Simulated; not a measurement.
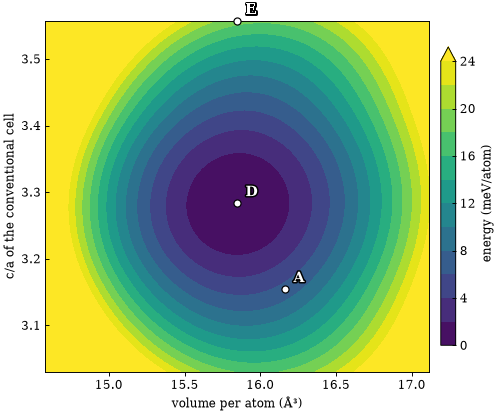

Al (P6_3/mmc, No. 194; 4 atoms in the cell). The energy is mapped over volume and the cell's shape. The first coordinate is: volume per atom; the second: c/a of the conventional cell. Nothing is relaxed (symmetry fixes all fractional coordinates). The grid has 9 × 9 points. Points are written as (first, second). All energies are given in meV/atom relative to the lowest grid point. Computed with an electronic-structure code, DFT PBE+D3(BJ), scalar-relativistic, plane waves, PAW. Settings: cutoff 420 eV, k-mesh 18×18×6 in the order of the run's cell vectors, gaussian smearing 0.15 eV, no spin polarisation.

Drawn: filled contours, one colour for all values above the top of the scale, lettered points. Between grid points the surface is interpolated.

Q: Is E the lowest point of the computed grid?

A: No. E lies 18.8 meV/atom above the lowest grid point, which is at (15.848 Å³, 3.283).

Q: What kind of point is each of A, D: minimum, saddle, maximum or slope?

A: A: on a slope; D: minimum. (In these two coordinates alone; a stationary point may lie a little off the grid point.)

PAW datasets: the set soft_1.

Timing: the run behind this (4 atoms in its input) took 5.4 min of wall time on 2 threads of Arm Neoverse V1. Command: `dft run input.yaml --threads 2 --pin off --max-ram 4096MiB --backend cpu --events-out ev --progress --plain --runs-dir out`. The host was shared, and the program was a development build.
